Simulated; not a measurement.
# AlP: energy over volume and cell shape, part 2 of 2

How does the energy of AlP (P6_3mc, No. 186; 4 atoms in the cell) change over two coordinates at once? A grid of runs gives the map.

DFT PBEsol, scalar-relativistic, plane waves, PAW. Earlier steps stand in the parts before.

## (10) Grid point (20.47 Å³, 1.732)

Contents of input.yaml:

```yaml
crystal:
  lattice:
    - [3.793481724, 0.0, 0.0]
    - [-1.896740862, 3.2852515417, 0.0]
    - [0.0, 0.0, 6.5691723014]
  atoms:
    - { symbol: Al, position: [0.3333333333, 0.6666666667, 7.94283e-05] }
    - { symbol: Al, position: [0.6666666667, 0.3333333333, 0.5000794283] }
    - { symbol: P, position: [0.3333333333, 0.6666666667, 0.3749205717] }
    - { symbol: P, position: [0.6666666667, 0.3333333333, 0.8749205717] }
basis:
  ecutwfc: 420
kpoints:
  mp_grid: { grid: [9, 9, 6] }
hamiltonian:
  xc: pbesol
  pseudopotentials: { kind: paw, paw: { folder: soft_1 } }
scf:
  occupations: { method: gaussian, width: 0.05 }
output:
  forces: true
  stress: true
  eigenvalues: true
relax:
  adjacent_minimum: "off"
  f_tol: 0.01
  max_steps: 30
```

Run with:

```sh
dft run input.yaml --threads 1 --pin off --max-ram 2048MiB --backend cpu --events-out ev --progress --plain --runs-dir out
```

What it wrote, cut to the lines that bear on the results:

```text
[...]
relax step   4: F+E_penalty+E_count = -2531.39939772 eV  Δ(F+E_penalty+E_count) = -1.098e-5 eV  max|allowed force component| = 6.055e-4 eV/Å  Δτ_max = 0.0006 Å  (3 SCF iters, accepted)
SCF converged after 3 iterations
Free energy (F): -2531.399398 eV
[...]
E sigma→0 (E₀):  -2531.399398 eV
Fermi energy:    6.019538 eV
[...]
--- Forces (eV/Å), atoms counted from 1 ---
  atom   1  Al    -0.00000000    -0.00000000     0.00061675
  atom   2  Al     0.00000000     0.00000000     0.00061675
  atom   3  P      0.00000000    -0.00000000    -0.00059429
  atom   4  P      0.00000000     0.00000000    -0.00059429
[...]
--- Stress (GPa, compression-positive) ---
        2.161222       0.000000       0.000000
       -0.000000       2.161222      -0.000000
        0.000000       0.000000      -4.684010
  P = ⅓ Tr σ = -0.1205 GPa (-1.205 kbar)
--- Band table (eV; the first three rows and the last of 48) ---
  k-point 0: bands = ["-6.5661", "-5.0675", "-0.7643", "4.3903", "4.3903", "4.5991", "5.1775", "5.1775", "7.7747", "7.8932", "9.4727", "9.4727"]
[...]
--- Relaxed structure (4 steps of the walk, 4 accepted, 0 SCFs on fresh bases) ---
  F+E_penalty+E_count = -2531.39939772 eV   max|allowed force component| = 6.055e-4 eV/Å
  atoms:
    - { symbol: Al, position: [0.3333333333333333, 0.6666666666666666, 0.0038541320102952847] }
    - { symbol: Al, position: [0.6666666666666666, 0.3333333333333333, 0.5038541320102953] }
    - { symbol: P, position: [0.3333333333333333, 0.6666666666666666, 0.37114586798970467] }
    - { symbol: P, position: [0.6666666666666666, 0.3333333333333333, 0.8711458679897047] }
```

It took 6.3 s on 1 thread of AMD EPYC 9R45 (Zen 5), shared host; peak memory 0.43 GiB.

Energy on the map's scale: 15 meV/atom.

## (11) Point (18.83 Å³, 1.556)

input.yaml: that of step 10 with these lines changed.

```diff
@@ -2,5 +2,5 @@
   lattice:
-    - [3.793481724, 0.0, 0.0]
-    - [-1.896740862, 3.2852515417, 0.0]
-    - [0.0, 0.0, 6.5691723014]
+    - [3.8233793685, 0.0, 0.0]
+    - [-1.9116896843, 3.3111436614, 0.0]
+    - [0.0, 0.0, 5.9495606354]
   atoms:
```

Run with:

```sh
dft run input.yaml --threads 1 --pin off --max-ram 2048MiB --backend cpu --events-out ev --progress --plain --runs-dir out
```

What it wrote, cut to the lines that bear on the results:

```text
Warning: <dir> the record states the generating functional pbe (its physics header spells it `PBE`), which answers neither for hamiltonian.xc's functional nor for the pbesol family's — results may be inconsistent (PPs are generated against a specific XC)
[...]
Warning: output.stress: scf.convergence.dr2_threshold = 1e-7 eV (the SCF's general default) is looser than the 4e-10 eV advised for a printed stress (1e-10 eV for each atom of the cell: 4). What an SCF threshold leaves in a stress goes as its square root, and in the free energy as the [...]
Warning: RAYON_NUM_THREADS=1 ignored (pool sized by the plan → 1); use --threads N
[...]
[... 4 set-up lines as earlier in the session ...]
[...]
Crystal: 4 atoms, lattice volume = 75.320 Å³
Basis set: ecut = 420 eV, 1459 PW (Γ), exchange–correlation on 54×54×80 points (8 copies of the dense FFT grid, shifted against one another)
Bands: 12, of which v1, the nominal top of the filled ones, is band 8 counted from 1 (7 counted from 0)
[...]
SCF converged after 3 iterations
Free energy (F): -2531.242156 eV
[...]
E sigma→0 (E₀):  -2531.242156 eV
Fermi energy:    6.738006 eV
[...]
--- Forces (eV/Å), atoms counted from 1 ---
  atom   1  Al     0.00000000     0.00000000     0.00013957
  atom   2  Al    -0.00000000    -0.00000000     0.00013957
  atom   3  P      0.00000000     0.00000000    -0.00010806
  atom   4  P     -0.00000000    -0.00000000    -0.00010806
[...]
--- Stress (GPa, compression-positive) ---
        6.296584      -0.000000      -0.000000
        0.000000       6.296584      -0.000000
       -0.000000      -0.000000      12.740278
  P = ⅓ Tr σ = 8.4445 GPa (84.445 kbar)
--- Band table (eV; the first three rows and the last of 48) ---
  k-point 0: bands = ["-6.2473", "-4.1264", "-0.0336", "4.5539", "4.5539", "5.7358", "5.7358", "6.1076", "7.8877", "9.8252", "9.8572", "9.8572"]
[...]
--- Relaxed structure (4 steps of the walk, 4 accepted, 0 SCFs on fresh bases) ---
  F+E_penalty+E_count = -2531.24215626 eV   max|allowed force component| = 1.238e-4 eV/Å
  atoms:
    - { symbol: Al, position: [0.3333333333333334, 0.6666666666666667, -0.005373039476865479] }
    - { symbol: Al, position: [0.6666666666666667, 0.33333333333333337, 0.4946269605231347] }
    - { symbol: P, position: [0.3333333333333334, 0.6666666666666667, 0.3803730394768655] }
    - { symbol: P, position: [0.6666666666666667, 0.33333333333333337, 0.880373039476866] }
```

Run time: 5.7 s. Hardware: 1 thread of AMD EPYC 9R45 (Zen 5), shared host; peak memory 0.42 GiB.

The steps of the relaxation:

| step | energy from step 1 (eV/cell) | largest force component (eV/Å) |
| --- | --- | --- |
| 1 | 0.0000 | 0.8455 |
| 2 | -0.0431 | 0.3395 |
| 3 | -0.0524 | 0.0294 |
| 4 | -0.0525 | 0.0001 |

Step 1 is the start.

On the map this point reads 55 meV/atom.

## (12) The same system, input altered

input.yaml: that of step 11 with these lines changed.

```diff
@@ -11,3 +11,3 @@
 basis:
-  ecutwfc: 420
+  xc_grid: 1
 kpoints:
@@ -16,3 +16,3 @@
   xc: pbesol
-  pseudopotentials: { kind: paw, paw: { folder: soft_1 } }
+  pseudopotentials: { kind: paw, source: jth }
 scf:
@@ -21,4 +21,4 @@
   forces: true
+  eigenvalues: true
   stress: true
-  eigenvalues: true
 relax:
```

Run with:

```sh
dft run input.yaml --threads 1 --pin off --max-ram 2048MiB --backend cpu --events-out ev --progress --plain --runs-dir out
```

What it wrote:

```text
Error: inconsistent input (hamiltonian.pseudopotentials.source, hamiltonian.xc, hamiltonian.pseudopotentials.xc_functional): this build's library has no table of `source: jth` for `kind: paw` and the PBEsol files: it has one for `kind: paw` and the PBE files, or for `kind: paw` and the LDA files. Leave `source` out
```

Run time: 0.02 s. Hardware: 1 thread of AMD EPYC 9R45 (Zen 5), shared host; peak memory 0.051 GiB.

## (13) Diagnosis

Nothing was computed: the input was turned down at the start. It says: «inconsistent input (hamiltonian.pseudopotentials.source, hamiltonian.xc ...»

The suspect setting: hamiltonian.pseudopotentials.source is jth. The program refuses this combination of settings.

What to do: delete hamiltonian.pseudopotentials.source (the default then holds).

## (14) Energy over the grid

49 points were computed. Energies in meV/atom, from the relaxed crystal:

| c/a of the conventional cell ↓, volume per atom (Å³) → | 18.01 | 18.83 | 19.65 | 20.47 | 21.29 | 22.11 | 22.92 |
| --- | --- | --- | --- | --- | --- | --- | --- |
| 1.779 | 128 | 73 | 43 | 35 | 44 | 66 | 100 |
| 1.732 | 111 | 54 | 24 | 15 | 24 | 47 | 81 |
| 1.686 | 101 | 44 | 13 | 4 | 12 | 35 | 70 |
| 1.642 | 99 | 41 | 9 | 0 | 8 | 31 | 66 |
| 1.598 | 102 | 44 | 13 | 4 | 12 | 35 | 70 |
| 1.556 | 112 | 55 | 24 | 15 | 23 | 46 | 80 |
| 1.515 | 127 | 71 | 41 | 33 | 41 | 64 | 98 |

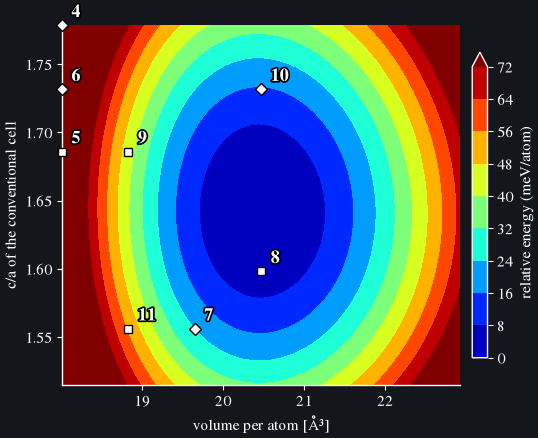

The map; numbers mark the steps of this session that print a point's run. In the figure: filled contours, one colour for all values above the top of the scale.

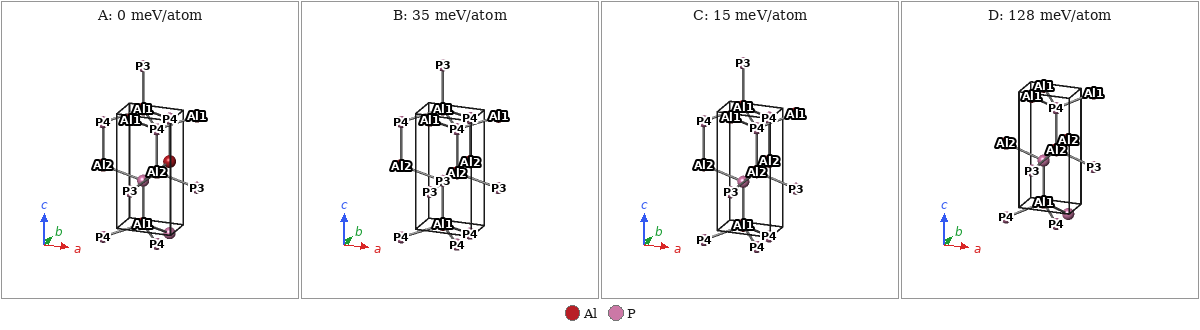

Structures on the grid, at one scale: A at (20.47 Å³, 1.642); B at (22.11 Å³, 1.598); C at (20.47 Å³, 1.732); D at (18.01 Å³, 1.779).

The band gap on the k-mesh (eV) at each point:

| c/a of the conventional cell ↓, volume per atom (Å³) → | 18.01 | 18.83 | 19.65 | 20.47 | 21.29 | 22.11 | 22.92 |
| --- | --- | --- | --- | --- | --- | --- | --- |
| 1.779 | 1.11 | 1.29 | 1.47 | 1.51 | 1.54 | 1.57 | 1.59 |
| 1.732 | 1.32 | 1.49 | 1.64 | 1.69 | 1.70 | 1.71 | 1.72 |
| 1.686 | 1.52 | 1.67 | 1.81 | 1.84 | 1.85 | 1.84 | 1.83 |
| 1.642 | 1.72 | 1.78 | 1.82 | 1.86 | 1.90 | 1.92 | 1.93 |
| 1.598 | 1.52 | 1.59 | 1.65 | 1.70 | 1.74 | 1.78 | 1.71 |
| 1.556 | 1.17 | 1.26 | 1.35 | 1.42 | 1.48 | 1.44 | 1.36 |
| 1.515 | 0.84 | 0.95 | 1.05 | 1.15 | 1.12 | 1.07 | 1.02 |

## (15) What came out

This closing draws on all 2 parts.

```
                                                                                                     quantity                                                                             value
                                                                                                 lowest point                                                     (20.47 Å³, 1.642), 0 meV/atom
                                                                                       highest computed point                                  (18.01 Å³, 1.779), 128 meV/atom above the lowest
                                                                                  band gap on the k-mesh (eV)  0.84 at (18.01 Å³, 1.515) to 1.93 at (22.92 Å³, 1.642); 1.86 at the lowest point
                                                                                          time for all points                                                  5.1 min on 1 thread, shared host
step 12, run with xc_grid 1, pseudopotentials.source jth, ecutwfc left out, folder left out (against step 11)                                                                           refused
```

The lowest computed point is at (20.47 Å³, 1.642), which is the relaxed crystal itself. No other kind of well shows on this grid. The highest computed point, (18.01 Å³, 1.779), lies 128 meV/atom above the lowest. Round the minimum the two coordinates are nearly uncoupled.

These are semilocal Kohn-Sham gaps, which aren't the measured quantity. Such gaps usually fall short of the measured ones.
